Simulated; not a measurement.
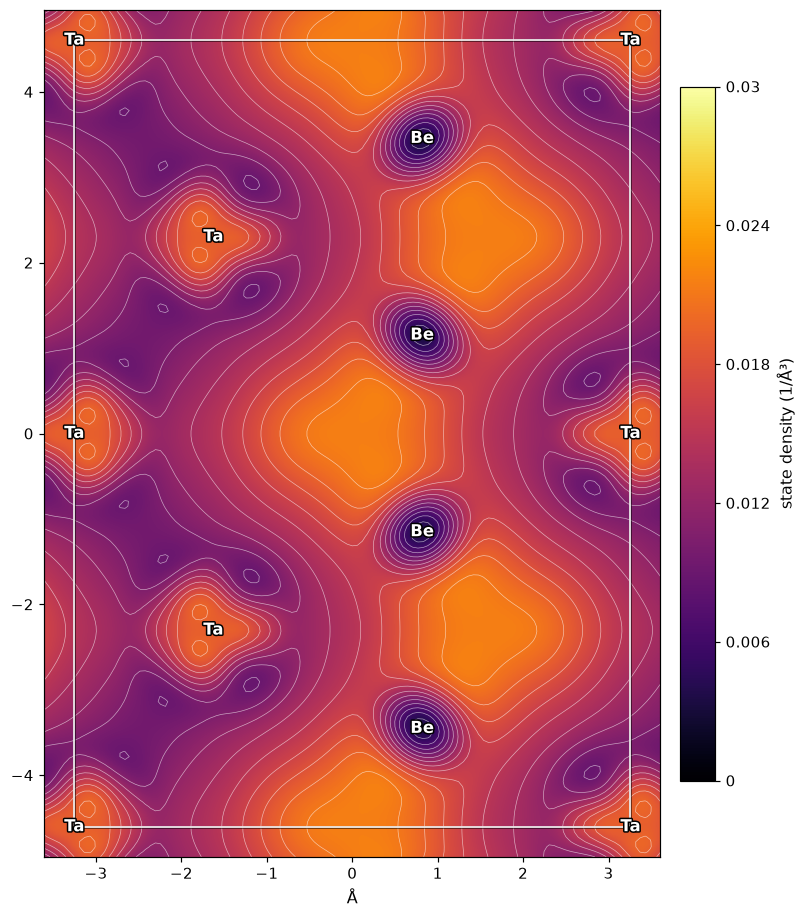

Figure. TaBe2. Density of the Kohn–Sham states from −5.9 to −3.0 eV about the Fermi level (the middle third of the occupied valence band), scaled to one electron a cell: a map on the (110) plane of the conventional cell.

Space group Fd-3m. Spin-orbit coupling, left out here, splits and shifts the levels of such heavy elements, by tenths of an eV up to several eV. The cell comes from a database of computed structures, not from a measurement.

Method: DFT PBE, scalar-relativistic, plane waves, PAW.

In a PAW calculation such maps are meaningful between the atoms, not at the nuclei.

```
CELL_PARAMETERS angstrom
6.51173 0.00000 0.00000
0.00000 6.51173 0.00000
0.00000 0.00000 6.51173
ATOMIC_POSITIONS crystal
Ta 0.25000 0.25000 0.25000
Ta 0.75000 0.75000 0.25000
Ta 0.75000 0.25000 0.75000
Ta 0.25000 0.75000 0.75000
Ta 0.00000 0.00000 0.00000
Ta 0.50000 0.50000 0.00000
Ta 0.50000 0.00000 0.50000
Ta 0.00000 0.50000 0.50000
Be 0.87500 0.12500 0.37500
Be 0.37500 0.62500 0.37500
Be 0.37500 0.12500 0.87500
Be 0.87500 0.62500 0.87500
Be 0.87500 0.37500 0.12500
Be 0.37500 0.87500 0.12500
Be 0.37500 0.37500 0.62500
Be 0.87500 0.87500 0.62500
Be 0.62500 0.37500 0.37500
Be 0.12500 0.87500 0.37500
Be 0.12500 0.37500 0.87500
Be 0.62500 0.87500 0.87500
Be 0.62500 0.12500 0.12500
Be 0.12500 0.62500 0.12500
Be 0.12500 0.12500 0.62500
Be 0.62500 0.62500 0.62500
```

Q: What is the character of these states?

A: Projected on a minimal set of atomic orbitals (Löwdin), they are Ta 5d (40 %), Be 2s (35 %) and Ta 6s (20 %). In space (atomic cells sized by Bader volumes) the density divides as Be about 55 % and Ta about 45 %.

Cost: of two timed runs behind this (inputs of 6 atoms), the shorter took 2.9 s of wall time and the longer 30 s, on 2 threads of Arm Neoverse V1. Launch command: `dft run input.yaml --threads 2 --pin off --max-ram 4096MiB --backend cpu --events-out ev --progress --plain --runs-dir out`. The hosts were shared, so the times are rough. The program was a development build.
